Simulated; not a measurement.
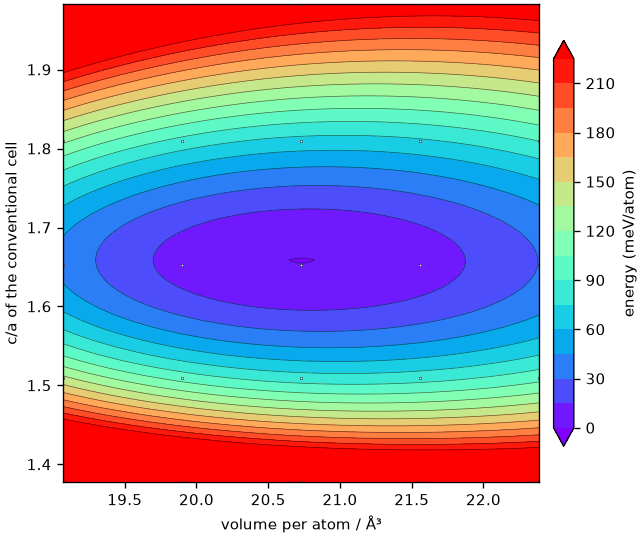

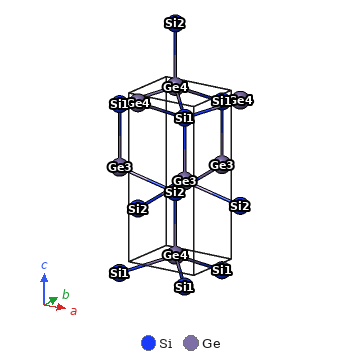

Energy landscape of SiGe (P6_3mc, No. 186; 4 atoms in the cell). 
- The energy is mapped over volume and the cell's shape.
- First axis: volume per atom. Second axis: c/a of the conventional cell.
- Nothing is relaxed (fractional coordinates fixed).
- Grid: 5 × 5 points.
- Points are written as (first, second).
- Energies are in meV/atom, from the lowest grid point.
- The band gap closes in part of the range.
- These are results of DFT LDA, scalar-relativistic, plane waves, PAW, not measurements. Settings: cutoff 420 eV, k-mesh 12×12×6 in the order of the run's cell vectors, gaussian smearing 0.03 eV, no spin polarisation.

In the figure: filled contours, dots at the grid points, one colour for all values above the top of the scale. Between grid points the surface is interpolated. The second picture is the structure at the lowest point

Question: Summarise what can be read from the map.

Answer: The lowest grid point is at (20.73 Å³, 1.653). It is the only kind of minimum in the scanned range. The highest grid point, (19.07 Å³, 1.378), lies 459 meV/atom above the lowest.

Grid values (meV/atom):

| c/a of the conventional cell ↓, volume per atom → | 19.07 | 19.90 | 20.73 | 21.56 | 22.39 |
| --- | --- | --- | --- | --- | --- |
| 1.982 | 336 | 282 | 251 | 240 | 244 |
| 1.810 | 123 | 86 | 70 | 73 | 91 |
| 1.653 | 41 | 10 | 0 | 8 | 30 |
| 1.509 | 139 | 100 | 83 | 84 | 101 |
| 1.378 | 459 | 395 | 355 | 336 | 333 |

Time for the 25 points that were run: 11 min on 1 thread of Arm Neoverse N1, with other jobs on the host.

PAW datasets: the set soft_1.
